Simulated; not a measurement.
# Si₄C₄N: geometry relaxation (part 1 of 2)

- system: Si₄C₄N (slab, 9 atoms in the cell)
- method: DFT PBE, scalar-relativistic, plane waves, PAW, PAW set soft_1, spin-polarised

The structure derives from an entry of the Crystallography Open Database. The input holds or restrains some coordinates. Forces given for the steps count only the free coordinates. Figures and captions count atoms from 1; the log counts them from 0 in places.

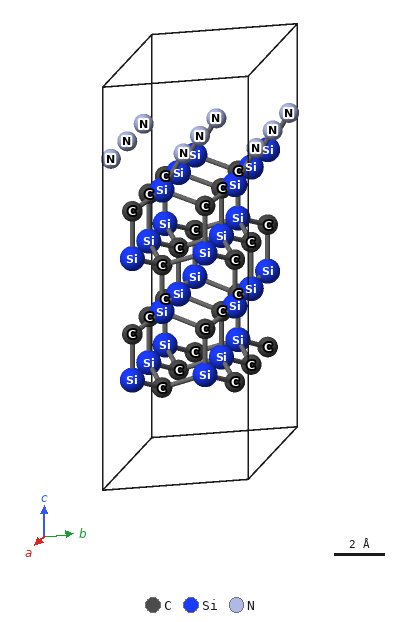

Fig. 1: The input geometry (ball-and-stick view of the 3 × 2 repeat of the cell, with the vacuum cut short, seen slightly off an axis). An atom can appear more than once, as a periodic image.

Input file:
```yaml
crystal:
  lattice:
    - [3.0920147287, 0.0, 0.0]
    - [-1.5460073644, 2.6777633039, 0.0]
    - [0.0, 0.0, 23.7337141879]
  atoms:
    - { symbol: C, position: [0.3333333333, 0.6666666667, 0.1685366213] }
    - { symbol: Si, position: [0.6666666667, 0.3333333333, 0.1950728271] }
    - { symbol: C, position: [0.6666666667, 0.3333333333, 0.275427201] }
    - { symbol: Si, position: [0.3333333333, 0.6666666667, 0.3019634068] }
    - { symbol: C, position: [0.3333333333, 0.6666666667, 0.3835926893] }
    - { symbol: Si, position: [0.6666666667, 0.3333333333, 0.4085741595] }
    - { symbol: C, position: [0.6666666667, 0.3333333333, 0.4915764918] }
    - { symbol: Si, position: [0.3333333333, 0.6666666667, 0.5154572138] }
    - { symbol: "N", position: [0.5, 1.0, 0.5819429212], spin: 3.0 }
basis:
  ecutwfc: 420
kpoints:
  mp_grid: { grid: [9, 9, 1] }
hamiltonian:
  xc: pbe
  pseudopotentials: { kind: paw, paw: { folder: soft_1 } }
scf:
  occupations: { method: gaussian, width: 0.05 }
output:
  forces: true
  eigenvalues: true
  populations: true
  write_density: true
  write_potential: true
  elf: true
  volumetric_format: npy
magnetization:
  spin_polarized: true
relax:
  adjacent_minimum: "off"
  f_tol: 0.025
  max_steps: 16
  constraints: [{ sites: [0, 1, 2, 3, 4, 5, 6, 7] }, { sites: [8], fix: xy }]
efield:
  axis: 3
  dipole_correction: true
  ramp_width: 0.04
```

Run on 1 thread of Arm Neoverse V2, 24 GiB of memory available, shared host.

Run as:
```bash
dft run input.yaml --threads 1 --pin off --max-ram 3072MiB --backend cpu --events-out ev --progress --plain --runs-dir out
```

Log:
```
Engine: dft, aarch64-unknown-linux-gnu
Pseudopotentials: kind: paw
Pseudopotential: C, paw, valence charge 4, recommended cutoff 420 eV (normal), [file]
Pseudopotential: Si, paw, valence charge 4, recommended cutoff 420 eV (normal), [file]
Pseudopotential: N, paw, valence charge 5, recommended cutoff 420 eV (normal), [file]
Functional definition: PBE
  parameter kappa = 0.804
  parameter beta = 0.06672455060314922
  exchange = pbe_x(kappa = kappa, mu = beta*pi^2/3)
  correlation = pbe_c(beta = beta)
Crystal: 9 atoms, lattice volume = 196.508 Å³
Basis set: ecut = 420 eV, 3799 PW (Γ), exchange–correlation on 48×48×320 points (8 copies of the dense FFT grid, shifted against one another)
Bands: 29, of which v1, the nominal top of the filled ones, is band 19 counted from 1 (18 counted from 0)
Symmetry: 2 space group operations
k-points: 25 of 81 (time reversal used)
Non-local potential: C, projectors of the file, l = 0: 2, l = 1: 2, l = 2: 1
Non-local potential: Si, projectors of the file, l = 0: 2, l = 1: 2, l = 2: 1
Non-local potential: N, projectors of the file, l = 0: 2, l = 1: 2, l = 2: 1
PAW form: soft (Blöchl's): semilocal exchange-correlation on the pseudo side does not see the compensation charge
PAW one-centre angular grid: C, 110 points (default); XC on 64 Gauss nodes
PAW one-centre angular grid: Si, 110 points (default); XC on 64 Gauss nodes
PAW one-centre angular grid: N, 110 points (default); XC on 64 Gauss nodes
Initial density: superposition of atomic densities (neutral atoms: chi_scale 0, normalization atom)
Starting moments: Σ|m| = 3 μB on 1 of 9 sites
Initial wavefunctions: pseudopotential atomic-orbital guess
Functional: x = pbe(κ = 0.804, μ = 0.2195149727645171), c = pbe(β = 0.06672455060314922)
SCF iter   1: F=—  HF=-3932.217690 eV  |F-HF|=—  |Δ(HF+E_count)|=         —  Δρ=5.12e-2 (↑5.12e-2 ↓4.89e-2)  dr2=4.91e1  dr2_m=1.55e-1  M=2.732 μB ∫|m|=2.769 μB  β_m=0.30  ethr=3.10e-3  p=-0.000 e·Å  D=-3.10e-7 V/Å  ΔV_dip=0.00 eV  dr2_dipole=1.97e1  V_vac-E_F(+/−)=9.22/9.22 eV  ⟨swp⟩=10.7  Hψ=10422  notcnv=0  defer=9
efield: sawtooth ramp at fractional position 0.8552 (placed from the atoms, in the widest stretch of the axis that holds none; the zero of the levels goes with the place), width 0.0400; the density the first Hamiltonian is built on has a dipole p = -0.000 e·Å; the dipole correction subtracts the counter field D = -3.10e-7 V/Å, which shifts the + side's vacuum level by +0.00 eV against the − side's; the planar-averaged density in the ramp window peaks in size at 1.8e-6 e/Å³
preconditioner: auto → LDOS  [metal: Δε(μ)=0.005 eV  Ē_g=12.174 eV  σ=0.050 eV  W_gap=0.05  n_scr=14 (ndim 8)  ℏωp=16.1 eV  f_vac=0.451  D(μ)=4.83/eV (n_scr^D=14)]
spin=Collinear: LDOS preconditioning applied to the charge; magnetization (m = ρ↑ − ρ↓) channel mixes plain (no charge-response kernel on spin).
SCF iter   2: F=—  HF=-3927.402955 eV  |F-HF|=—  |Δ(HF+E_count)|=    4.81e0  Δρ=2.87e-2 (↑2.87e-2 ↓2.83e-2)  dr2=1.31e1  dr2_m=2.35e-1  M=2.327 μB ∫|m|=2.454 μB  β_m=0.30  ethr=3.10e-3  p=-0.000 e·Å  D=-2.59e-4 V/Å  ΔV_dip=0.01 eV  dr2_dipole=4.76e0  V_vac-E_F(+/−)=8.66/8.66 eV  ⟨swp⟩=3.1  Hψ=3243  notcnv=0  defer=239  κ⁻¹=1.0e0(r=1)
SCF iter   3: F=—  HF=-3925.776025 eV  |F-HF|=—  |Δ(HF+E_count)|=    1.63e0  Δρ=1.72e-2 (↑1.46e-2 ↓1.72e-2)  dr2=1.97e0  dr2_m=2.80e-1  M=1.996 μB ∫|m|=2.343 μB  β_m=0.30  ethr=3.10e-3  p=-0.002 e·Å  D=-1.53e-3 V/Å  ΔV_dip=0.04 eV  dr2_dipole=7.19e-1  V_vac-E_F(+/−)=7.87/7.84 eV  ⟨swp⟩=3.4  Hψ=2678  notcnv=0  defer=239  κ⁻¹=1.4e-2(r=2)
SCF iter   4: F=—  HF=-3925.847681 eV  |F-HF|=—  |Δ(HF+E_count)|=   7.17e-2  Δρ=1.68e-2 (↑1.16e-2 ↓1.68e-2)  dr2=7.42e-1  dr2_m=2.52e-1  M=1.643 μB ∫|m|=2.462 μB  β_m=0.30  ethr=3.10e-3  p=-0.003 e·Å  D=-2.75e-3 V/Å  ΔV_dip=0.07 eV  dr2_dipole=6.61e-2  V_vac-E_F(+/−)=7.67/7.61 eV  ⟨swp⟩=1.5  Hψ=1894  notcnv=0  defer=232  κ⁻¹=4.1e-3(r=3)
SCF iter   5: F=—  HF=-3925.906562 eV  |F-HF|=—  |Δ(HF+E_count)|=   5.89e-2  Δρ=1.60e-2 (↑1.09e-2 ↓1.60e-2)  dr2=3.30e-1  dr2_m=3.02e-1  M=1.105 μB ∫|m|=2.728 μB  β_m=0.30  ethr=2.01e-3  p=-0.011 e·Å  D=-9.96e-3 V/Å  ΔV_dip=0.24 eV  dr2_dipole=1.29e-1  V_vac-E_F(+/−)=7.59/7.36 eV  ⟨swp⟩=3.1  Hψ=2310  notcnv=0  defer=234  κ⁻¹=2.7e-4(r=4)
SCF iter   6: F=—  HF=-3926.043808 eV  |F-HF|=—  |Δ(HF+E_count)|=   1.37e-1  Δρ=1.44e-2 (↑9.35e-3 ↓1.44e-2)  dr2=6.30e-1  dr2_m=2.41e-1  M=0.882 μB ∫|m|=2.852 μB  β_m=0.30  ethr=8.93e-4  p=-0.020 e·Å  D=-1.83e-2 V/Å  ΔV_dip=0.43 eV  dr2_dipole=4.34e-1  V_vac-E_F(+/−)=7.49/7.06 eV  ⟨swp⟩=2.4  Hψ=1857  notcnv=0  defer=212  κ⁻¹=2.7e-4(r=5)
SCF iter   7: F=—  HF=-3926.146618 eV  |F-HF|=—  |Δ(HF+E_count)|=   1.03e-1  Δρ=1.12e-2 (↑7.43e-3 ↓1.12e-2)  dr2=7.35e-1  dr2_m=1.43e-1  M=0.841 μB ∫|m|=2.878 μB  β_m=0.30  ethr=8.93e-4  p=-0.033 e·Å  D=-3.06e-2 V/Å  ΔV_dip=0.73 eV  dr2_dipole=5.48e-1  V_vac-E_F(+/−)=7.39/6.67 eV  ⟨swp⟩=2.3  Hψ=1776  notcnv=0  defer=210  κ⁻¹=9.9e-5(r=6)
SCF iter   8: F=—  HF=-3926.203071 eV  |F-HF|=—  |Δ(HF+E_count)|=   5.65e-2  Δρ=8.16e-3 (↑6.25e-3 ↓8.16e-3)  dr2=7.81e-1  dr2_m=8.06e-2  M=0.820 μB ∫|m|=2.910 μB  β_m=0.76  ethr=8.93e-4  p=-0.046 e·Å  D=-4.22e-2 V/Å  ΔV_dip=1.00 eV  dr2_dipole=6.09e-1  V_vac-E_F(+/−)=7.49/6.49 eV  ⟨swp⟩=1.5  Hψ=1488  notcnv=0  defer=211
Mixer restart at iter 8: flushing history
spin-set hold released at iteration 8 (site moments contracting): the magnetisation degrees of freedom join the quasi-Newton model from the next iteration; the mixer history was flushed
SCF iter   9: F=—  HF=-3926.265220 eV  |F-HF|=—  |Δ(HF+E_count)|=   6.21e-2  Δρ=3.90e-3 (↑3.20e-3 ↓3.90e-3)  dr2=7.33e-1  dr2_m=1.24e-2  M=0.803 μB ∫|m|=2.944 μB  β_m=0.45  ethr=8.93e-4  p=-0.059 e·Å  D=-5.39e-2 V/Å  ΔV_dip=1.28 eV  dr2_dipole=5.75e-1  V_vac-E_F(+/−)=7.68/6.40 eV  ⟨swp⟩=1.8  Hψ=1538  notcnv=0  defer=211
density mixer auto → msr1: a metal under ldos (density of states about μ 0.63 of a free-electron gas's, 14 screened modes)
SCF iter  10: F=—  HF=-3926.238892 eV  |F-HF|=—  |Δ(HF+E_count)|=   2.63e-2  Δρ=2.79e-3 (↑2.79e-3 ↓2.59e-3)  dr2=1.84e-2  dr2_m=1.21e-2  M=0.885 μB ∫|m|=2.888 μB  β_m=0.56  ethr=8.93e-4  p=-0.093 e·Å  D=-8.56e-2 V/Å  ΔV_dip=2.03 eV  dr2_dipole=1.48e-2  V_vac-E_F(+/−)=7.94/5.91 eV  ⟨swp⟩=3.1  Hψ=2273  notcnv=0  defer=220
SCF iter  11: F=—  HF=-3926.256642 eV  |F-HF|=—  |Δ(HF+E_count)|=   1.77e-2  Δρ=9.08e-4 (↑6.54e-4 ↓9.08e-4)  dr2=1.53e-3  dr2_m=8.63e-4  M=0.921 μB ∫|m|=2.883 μB  β_m=0.65  ethr=4.99e-5  p=-0.094 e·Å  D=-8.67e-2 V/Å  ΔV_dip=2.06 eV  dr2_dipole=6.76e-4  V_vac-E_F(+/−)=7.92/5.86 eV  ⟨swp⟩=2.4  Hψ=2464  notcnv=0  defer=223
SCF iter  12: F=—  HF=-3926.258601 eV  |F-HF|=—  |Δ(HF+E_count)|=   1.96e-3  Δρ=3.59e-4 (↑2.38e-4 ↓3.59e-4)  dr2=5.96e-4  dr2_m=1.16e-4  M=0.933 μB ∫|m|=2.881 μB  β_m=0.72  ethr=4.12e-6  p=-0.094 e·Å  D=-8.69e-2 V/Å  ΔV_dip=2.06 eV  dr2_dipole=2.48e-4  V_vac-E_F(+/−)=7.92/5.86 eV  ⟨swp⟩=2.1  Hψ=2262  notcnv=0  defer=223
SCF iter  13: F=—  HF=-3926.258889 eV  |F-HF|=—  |Δ(HF+E_count)|=   2.88e-4  Δρ=1.88e-4 (↑1.41e-4 ↓1.88e-4)  dr2=7.81e-4  dr2_m=3.19e-5  M=0.936 μB ∫|m|=2.882 μB  β_m=0.67  ethr=1.61e-6  p=-0.095 e·Å  D=-8.72e-2 V/Å  ΔV_dip=2.07 eV  dr2_dipole=4.93e-4  V_vac-E_F(+/−)=7.92/5.85 eV  ⟨swp⟩=2.1  Hψ=2165  notcnv=0  defer=223
SCF iter  14: F=—  HF=-3926.258913 eV  |F-HF|=—  |Δ(HF+E_count)|=   2.37e-5  Δρ=9.95e-5 (↑9.95e-5 ↓7.62e-5)  dr2=3.71e-4  dr2_m=6.66e-6  M=0.937 μB ∫|m|=2.885 μB  β_m=0.61  ethr=1.61e-6  p=-0.094 e·Å  D=-8.69e-2 V/Å  ΔV_dip=2.06 eV  dr2_dipole=2.59e-4  V_vac-E_F(+/−)=7.92/5.85 eV  ⟨swp⟩=2.6  Hψ=2074  notcnv=0  defer=223
SCF iter  15: F=—  HF=-3926.258900 eV  |F-HF|=—  |Δ(HF+E_count)|=   1.30e-5  Δρ=5.03e-5 (↑5.03e-5 ↓2.94e-5)  dr2=7.01e-5  dr2_m=1.19e-6  M=0.937 μB ∫|m|=2.886 μB  β_m=0.63  ethr=1.00e-6  p=-0.094 e·Å  D=-8.64e-2 V/Å  ΔV_dip=2.05 eV  dr2_dipole=4.20e-5  V_vac-E_F(+/−)=7.91/5.86 eV  ⟨swp⟩=1.1  Hψ=1281  notcnv=0  defer=223
SCF iter  16: F=-3926.258899 eV  HF=-3926.258899 eV  |F-HF|=4.66e-7  |Δ(HF+E_count)|=   1.03e-6  Δρ=1.71e-5 (↑1.71e-5 ↓1.38e-5)  dr2=9.06e-7  dr2_m=3.41e-7  M=0.936 μB ∫|m|=2.888 μB  ethr=4.22e-8  p=-0.094 e·Å  D=-8.63e-2 V/Å  ΔV_dip=2.05 eV  dr2_dipole=3.46e-8  V_vac-E_F(+/−)=7.91/5.86 eV  ⟨swp⟩=25.9  Hψ=18461  notcnv=0
SCF 1 converged in 16 iterations: F = -3926.258899 eV  dr2 = 9.06e-7
  greatest PAW one-centre occupation: 0.855 electrons in one spin orbital (limit 2), on the N atom at site 8 (counted from 0), in its partial waves of l = 0
relax step   1: F+E_penalty+E_count = -3926.25889904 eV  Δ(F+E_penalty+E_count) = +0.000e0 eV  max|allowed force component| = 1.872e-1 eV/Å  Δτ_max = 0.0000 Å  (16 SCF iters, dr2 threshold 1.56e-5 eV, accepted)
Initial density: handed on by an earlier stage of this run
Starting moments: Σ|m| = 3 μB on 1 of 9 sites; this step starts from the density that it was given
Initial wavefunctions: those handed on with the density
iter 1 solved again at ethr=7.74e-7 eV; its pass at ethr=3.10e-3 eV (dr2=2.86e-4 eV) is discarded
SCF iter   1: F=—  HF=-3926.259535 eV  |F-HF|=—  |Δ(HF+E_count)|=         —  Δρ=4.80e-4 (↑2.17e-4 ↓4.80e-4)  dr2=2.83e-4  dr2_m=1.86e-4  M=0.943 μB ∫|m|=2.893 μB  β_m=1.20  ethr=7.74e-7  p=-0.094 e·Å  D=-8.63e-2 V/Å  ΔV_dip=2.05 eV  dr2_dipole=8.01e-5  V_vac-E_F(+/−)=7.90/5.85 eV  ⟨swp⟩=2.1  Hψ=4655  notcnv=0  defer=36
efield: sawtooth ramp at fractional position 0.8552 (handed on by an earlier solve), width 0.0400; the density the first Hamiltonian is built on has a dipole p = -0.094 e·Å; the dipole correction subtracts the counter field D = -8.63e-2 V/Å, which shifts the + side's vacuum level by +2.05 eV against the − side's; the planar-averaged density in the ramp window peaks in size at 2.2e-6 e/Å³
preconditioner: auto → none  [insulator: Δε(μ)=0.067 eV  Ē_g=11.379 eV  σ=0.050 eV  W_gap=0.56  n_scr=14 (ndim 8)  ℏωp=16.1 eV  f_vac=0.461  D(μ)=0.97/eV (n_scr^D=6)  ε∞_Penn≈3.0]
SCF iter   2: F=—  HF=-3926.260291 eV  |F-HF|=—  |Δ(HF+E_count)|=   7.56e-4  Δρ=4.71e-4 (↑4.71e-4 ↓1.84e-4)  dr2=8.58e-3  dr2_m=7.64e-5  M=0.940 μB ∫|m|=2.910 μB  β_m=1.20  ethr=7.64e-7  p=-0.090 e·Å  D=-8.27e-2 V/Å  ΔV_dip=1.96 eV  dr2_dipole=6.61e-3  V_vac-E_F(+/−)=7.88/5.92 eV  ⟨swp⟩=2.2  Hψ=2079  notcnv=0  defer=36  κ⁻¹=1.0e0(r=1)
density mixer auto → broyden: gapped, with few screened modes (density of states about μ 0.61 of a free-electron gas's, 14 screened modes)
SCF iter   3: F=—  HF=-3926.259792 eV  |F-HF|=—  |Δ(HF+E_count)|=   4.98e-4  Δρ=1.38e-4 (↑1.38e-4 ↓1.33e-4)  dr2=2.74e-4  dr2_m=4.87e-6  M=0.947 μB ∫|m|=2.896 μB  β_m=1.20  ethr=7.64e-7  p=-0.094 e·Å  D=-8.66e-2 V/Å  ΔV_dip=2.06 eV  dr2_dipole=1.13e-4  V_vac-E_F(+/−)=7.90/5.84 eV  ⟨swp⟩=2.1  Hψ=1634  notcnv=0  defer=36  κ⁻¹=6.0e-3(r=2)
SCF iter   4: F=—  HF=-3926.259785 eV  |F-HF|=—  |Δ(HF+E_count)|=   7.53e-6  Δρ=1.05e-4 (↑1.05e-4 ↓9.33e-5)  dr2=8.57e-5  dr2_m=1.47e-6  M=0.946 μB ∫|m|=2.900 μB  β_m=1.20  ethr=7.41e-7  p=-0.094 e·Å  D=-8.63e-2 V/Å  ΔV_dip=2.05 eV  dr2_dipole=3.12e-5  V_vac-E_F(+/−)=7.90/5.85 eV  ⟨swp⟩=1.7  Hψ=1382  notcnv=0  defer=36  κ⁻¹=1.4e-3(r=3)
SCF iter   5: F=—  HF=-3926.259780 eV  |F-HF|=—  |Δ(HF+E_count)|=   4.78e-6  Δρ=6.73e-5 (↑6.38e-5 ↓6.73e-5)  dr2=1.19e-5  dr2_m=4.99e-8  M=0.947 μB ∫|m|=2.899 μB  β_m=1.20  ethr=2.32e-7  p=-0.094 e·Å  D=-8.66e-2 V/Å  ΔV_dip=2.05 eV  dr2_dipole=2.07e-7  V_vac-E_F(+/−)=7.90/5.85 eV  ⟨swp⟩=2.0  Hψ=1784  notcnv=0  defer=36  κ⁻¹=2.2e-4(r=4)
SCF iter   6: F=—  HF=-3926.259784 eV  |F-HF|=—  |Δ(HF+E_count)|=   3.54e-6  Δρ=2.96e-5 (↑2.81e-5 ↓2.96e-5)  dr2=4.86e-6  dr2_m=9.78e-8  M=0.947 μB ∫|m|=2.899 μB  β_m=1.20  ethr=3.21e-8  p=-0.094 e·Å  D=-8.67e-2 V/Å  ΔV_dip=2.06 eV  dr2_dipole=2.12e-6  V_vac-E_F(+/−)=7.90/5.85 eV  ⟨swp⟩=2.2  Hψ=2056  notcnv=0  defer=36  κ⁻¹=7.8e-5(r=5)
SCF iter   7: F=-3926.259785 eV  HF=-3926.259785 eV  |F-HF|=1.85e-7  |Δ(HF+E_count)|=   1.42e-6  Δρ=1.28e-5 (↑1.28e-5 ↓1.24e-5)  dr2=7.25e-7  dr2_m=6.00e-9  M=0.947 μB ∫|m|=2.899 μB  ethr=5.92e-9  p=-0.094 e·Å  D=-8.66e-2 V/Å  ΔV_dip=2.06 eV  dr2_dipole=1.77e-7  V_vac-E_F(+/−)=7.90/5.85 eV  ⟨swp⟩=18.4  Hψ=13840  notcnv=0
SCF 2 converged in 7 iterations: F = -3926.259785 eV  dr2 = 7.25e-7
relax step   2: F+E_penalty+E_count = -3926.25978481 eV  Δ(F+E_penalty+E_count) = -8.858e-4 eV  max|allowed force component| = 1.327e-1 eV/Å  Δτ_max = 0.0055 Å  (7 SCF iters, dr2 threshold 2.19e-6 eV, accepted)
SCF iter   1: F=—  HF=-3926.259180 eV  |F-HF|=—  |Δ(HF+E_count)|=         —  Δρ=1.15e-3 (↑5.19e-4 ↓1.15e-3)  dr2=2.72e-3  dr2_m=1.03e-3  M=0.961 μB ∫|m|=2.907 μB  β_m=1.20  ethr=4.61e-5  p=-0.094 e·Å  D=-8.66e-2 V/Å  ΔV_dip=2.06 eV  dr2_dipole=1.25e-3  V_vac-E_F(+/−)=7.87/5.82 eV  ⟨swp⟩=2.0  Hψ=3355  notcnv=0  defer=197
efield: sawtooth ramp at fractional position 0.8552 (handed on by an earlier solve), width 0.0400; the density the first Hamiltonian is built on has a dipole p = -0.094 e·Å; the dipole correction subtracts the counter field D = -8.66e-2 V/Å, which shifts the + side's vacuum level by +2.06 eV against the − side's; the planar-averaged density in the ramp window peaks in size at 2.4e-6 e/Å³
preconditioner: auto → LDOS  [metal: Δε(μ)=0.029 eV  Ē_g=11.366 eV  σ=0.050 eV  W_gap=0.30  n_scr=14 (ndim 8)  ℏωp=16.1 eV  f_vac=0.461  D(μ)=0.94/eV (n_scr^D=6)]
spin=Collinear: LDOS preconditioning applied to the charge; magnetization (m = ρ↑ − ρ↓) channel mixes plain (no charge-response kernel on spin).
SCF iter   2: F=—  HF=-3926.260621 eV  |F-HF|=—  |Δ(HF+E_count)|=   1.44e-3  Δρ=3.66e-4 (↑3.52e-4 ↓3.66e-4)  dr2=1.96e-3  dr2_m=2.19e-5  M=0.964 μB ∫|m|=2.910 μB  β_m=0.31  ethr=7.34e-6  p=-0.094 e·Å  D=-8.66e-2 V/Å  ΔV_dip=2.06 eV  dr2_dipole=9.94e-4  V_vac-E_F(+/−)=7.87/5.81 eV  ⟨swp⟩=2.2  Hψ=2618  notcnv=0  defer=202
density mixer auto → msr1: a metal under ldos (density of states about μ 0.60 of a free-electron gas's, 14 screened modes)
SCF iter   3: F=—  HF=-3926.260522 eV  |F-HF|=—  |Δ(HF+E_count)|=   9.89e-5  Δρ=3.21e-4 (↑3.21e-4 ↓1.89e-4)  dr2=7.23e-4  dr2_m=4.48e-5  M=0.962 μB ∫|m|=2.912 μB  β_m=0.62  ethr=5.31e-6  p=-0.094 e·Å  D=-8.67e-2 V/Å  ΔV_dip=2.06 eV  dr2_dipole=3.56e-4  V_vac-E_F(+/−)=7.87/5.81 eV  ⟨swp⟩=1.0  Hψ=1210  notcnv=0  defer=202
SCF iter   4: F=—  HF=-3926.260576 eV  |F-HF|=—  |Δ(HF+E_count)|=   5.38e-5  Δρ=5.77e-5 (↑5.77e-5 ↓3.79e-5)  dr2=3.18e-6  dr2_m=3.00e-6  M=0.959 μB ∫|m|=2.914 μB  β_m=0.79  ethr=1.95e-6  p=-0.094 e·Å  D=-8.69e-2 V/Å  ΔV_dip=2.06 eV  dr2_dipole=8.59e-7  V_vac-E_F(+/−)=7.88/5.82 eV  ⟨swp⟩=2.0  Hψ=1450  notcnv=0  defer=202
SCF iter   5: F=—  HF=-3926.260583 eV  |F-HF|=—  |Δ(HF+E_count)|=   7.67e-6  Δρ=1.28e-5 (↑1.28e-5 ↓1.23e-5)  dr2=1.64e-6  dr2_m=1.73e-7  M=0.959 μB ∫|m|=2.914 μB  β_m=0.78  ethr=2.97e-9  p=-0.094 e·Å  D=-8.70e-2 V/Å  ΔV_dip=2.06 eV  dr2_dipole=1.07e-6  V_vac-E_F(+/−)=7.88/5.81 eV  ⟨swp⟩=21.1  Hψ=15969  notcnv=0
SCF iter   6: F=-3926.260583 eV  HF=-3926.260584 eV  |F-HF|=1.28e-7  |Δ(HF+E_count)|=   1.85e-7  Δρ=4.30e-6 (↑4.30e-6 ↓3.82e-6)  dr2=1.34e-7  dr2_m=2.23e-8  M=0.959 μB ∫|m|=2.914 μB  ethr=2.97e-9  p=-0.095 e·Å  D=-8.71e-2 V/Å  ΔV_dip=2.07 eV  dr2_dipole=8.45e-8  V_vac-E_F(+/−)=7.88/5.81 eV  ⟨swp⟩=14.0  Hψ=11825  notcnv=0
SCF 3 converged in 6 iterations: F = -3926.260583 eV  dr2 = 1.34e-7
relax step   3: F+E_penalty+E_count = -3926.26058347 eV  Δ(F+E_penalty+E_count) = -7.987e-4 eV  max|allowed force component| = 1.700e-2 eV/Å  Δτ_max = 0.0135 Å  (6 SCF iters, dr2 threshold 1.10e-6 eV, accepted)
iter 1 solved again at ethr=3.63e-10 eV; its pass at ethr=3.10e-3 eV (dr2=1.34e-7 eV) is discarded
```

The PBE relaxation behind this (9 atoms in its input) took 2 min of wall time on one thread of Arm Neoverse V2. The machine was shared, so the time is rough. The program was a development build.
